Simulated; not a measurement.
**ZrSi15C16 (cell with a defect): density, localisation and related maps**

Input

```
crystal:
  lattice:
    - [-4.3797259409, -4.3797259409, 4.3797259409]
    - [4.3797259409, 4.3797259409, 4.3797259409]
    - [-4.3797259409, 4.3797259409, -4.3797259409]
  atoms:
    - { symbol: Zr, position: [0.0, 0.25, 0.0] }
    - { symbol: Si, position: [0.25, 0.25, 0.75] }
    - { symbol: Si, position: [0.0, 0.5, 0.75] }
    - { symbol: Si, position: [0.5, 0.25, 0.5] }
    - { symbol: Si, position: [0.25, 0.5, 0.5] }
    - { symbol: Si, position: [0.0, 0.75, 0.5] }
    - { symbol: Si, position: [0.75, 0.25, 0.25] }
    - { symbol: Si, position: [0.5, 0.5, 0.25] }
    - { symbol: Si, position: [0.25, 0.75, 0.25] }
    - { symbol: Si, position: [0.0, 0.0, 0.25] }
    - { symbol: Si, position: [0.75, 0.5, 0.0] }
    - { symbol: Si, position: [0.5, 0.75, 0.0] }
    - { symbol: Si, position: [0.25, 0.0, 0.0] }
    - { symbol: Si, position: [0.75, 0.75, 0.75] }
    - { symbol: Si, position: [0.5, 0.0, 0.75] }
    - { symbol: Si, position: [0.75, 0.0, 0.5] }
    - { symbol: C, position: [0.25, 0.5, 0.25] }
    - { symbol: C, position: [0.5, 0.5, 0.0] }
    - { symbol: C, position: [0.25, 0.75, 0.0] }
    - { symbol: C, position: [0.75, 0.5, 0.75] }
    - { symbol: C, position: [0.5, 0.75, 0.75] }
    - { symbol: C, position: [0.25, 0.0, 0.75] }
    - { symbol: C, position: [0.0, 0.5, 0.5] }
    - { symbol: C, position: [0.75, 0.75, 0.5] }
    - { symbol: C, position: [0.5, 0.0, 0.5] }
    - { symbol: C, position: [0.25, 0.25, 0.5] }
    - { symbol: C, position: [0.0, 0.75, 0.25] }
    - { symbol: C, position: [0.75, 0.0, 0.25] }
    - { symbol: C, position: [0.5, 0.25, 0.25] }
    - { symbol: C, position: [0.0, 0.0, 0.0] }
    - { symbol: C, position: [0.75, 0.25, 0.0] }
    - { symbol: C, position: [0.0, 0.25, 0.75] }
  host:
    lattice:
      - [0.0, 2.1898629705, 2.1898629705]
      - [2.1898629705, 0.0, 2.1898629705]
      - [2.1898629705, 2.1898629705, 0.0]
    atoms:
      - { symbol: Si, position: [0.25, 0.25, 0.25] }
      - { symbol: C, position: [0.0, 0.0, 0.0] }
basis:
  ecutwfc: 420
  xc_grid: 2
kpoints:
  mp_grid: { grid: [2, 2, 2], shift: [0.5, 0.5, 0.5] }
hamiltonian:
  xc: pbe
scf:
  occupations: { method: gaussian, width: 0.02 }
output:
  forces: true
  stress: false
  eigenvalues: true
  charged_corrections: { defect_position: [0.0, 0.25, 0.0] }
  write_density: true
  write_potential: true
  elf: true
  volumetric_format: npy
relax:
  adjacent_minimum: "off"
  f_tol: 0.03
  max_steps: 40
```

Command:

```sh
dft run input.yaml --threads 8 --pin off --max-ram 16384MiB --backend cpu --events-out ev --progress --plain --runs-dir out
```

The fields are those of the relaxed geometry.

The calculation used DFT PBE, scalar-relativistic, plane waves, PAW.

In a PAW calculation such maps are meaningful between the atoms, not at the nuclei.

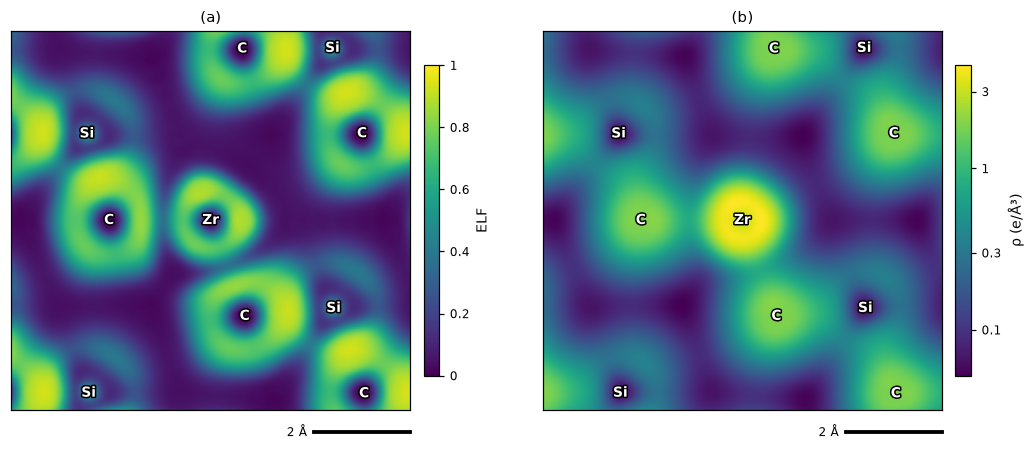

Figure 1. (a) electron localisation function; (b) valence pseudo-density on the (010) plane of the calculation cell.

### Read the bonding off the picture.

Atoms in the plane: Zr, Si and C.
Si–C (1.88 Å): ρ is about 0.89 e/Å³ halfway; the ELF peaks at about 0.95 between the atoms; localised, covalent bonding.
Zr–C (2.11 Å): the density is about 0.81 e/Å³ at the midpoint; the ELF peaks at about 0.85 in the valence shell of C, 0.7 Å from its nucleus, and is about 0.40 at the midpoint.

Between the atoms the lowest density in this plane is 0.05 e/Å³.
The features right at Zr lie inside the PAW spheres, where the map follows smoothed inner orbitals and isn't to be read closely.

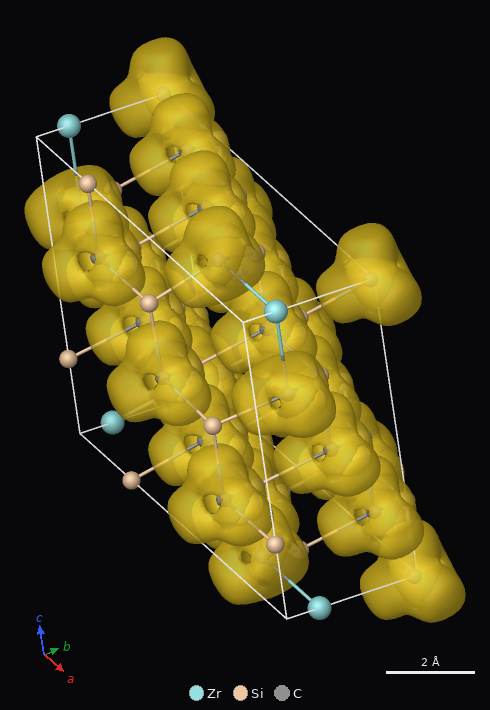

Figure 2. Isosurface of the electron localisation function at 0.7 (yellow), seen slightly off an axis. Core shells and regions of very low density are left out. Sticks mark near contacts.

### Where are the electrons localised?

At this value the surface marks out 16 regions on C in which the atom's valence shell and bonds are merged, counted in one cell of 32 atoms. Any copies at cell faces, edges or corners count once.


Si–C (1.86 Å): the ELF peaks at about 0.90 between the atoms: a covalent bond.

### Metal or insulator at this level of theory?

It is gapped, with a Kohn–Sham gap of 2.4 eV at the computed k-points (the band edges may lie off the mesh, which would make the gap smaller).

Run time: the PBE relaxation behind this (32 atoms in its input) needed 9.5 s of wall time on 8 threads of Arm Neoverse V1, with a peak memory of 0.71 GiB. The machine was shared, so the time is rough. The program was a development build.
